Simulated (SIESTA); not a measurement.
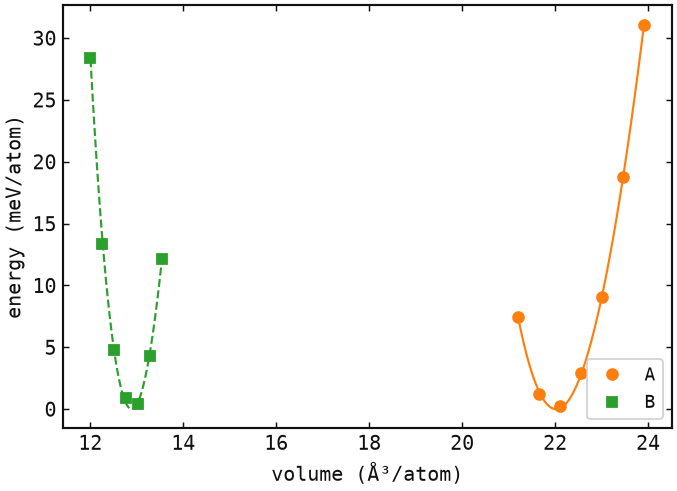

The figure compares two calculations of the energy against volume, each curve from its own zero. The first is for ZnCu, space group Pm-3m (No. 221).

The cell holds 2 atoms.

How it was computed, with SIESTA 5.4.2: DFT in numerical atomic orbitals with pseudopotentials, no spin polarisation; energies at scaled volumes of the given cell, shape and fractions fixed, counted from the fit's minimum, third-order Birch-Murnaghan fit. Level: PBE.

```json
{"setting": "k mesh", "value": "9×9×9"}
{"setting": "occupations", "value": "Fermi–Dirac"}
{"setting": "smearing width", "value": "0.05 eV"}
{"setting": "potentials", "value": "PseudoDojo 0.4 standard, converted to PSML"}
{"setting": "program settings", "value": "basis DZP, mesh cutoff 800 Ry"}
```

In the second, Cu is replaced by Y on all its sites, which gives YZn in the same structure. The second calculation uses k mesh 8×8×8.

> Which of A and B is the second calculation, and what did the change do?

A. The equilibrium volume rises from 12.89 to 22.02 Å³/atom (+71 %) and the bulk modulus falls from 130 to 73 GPa (−44 %).

For both, limits of the calculation: mulliken charges of long orbitals; short basis over semicore shells; valence orbitals made in semicore potential.

V0 and the bulk modulus come from third-order Birch–Murnaghan fits.

Of two timed runs behind this (PBE equation of state; inputs of 2 atoms), the shorter took 4.8 min of wall time and the longer 11 min, on one thread of Arm Neoverse V1 or Intel Xeon at 2.7 GHz. The hosts were shared with other jobs, which can slow a run.
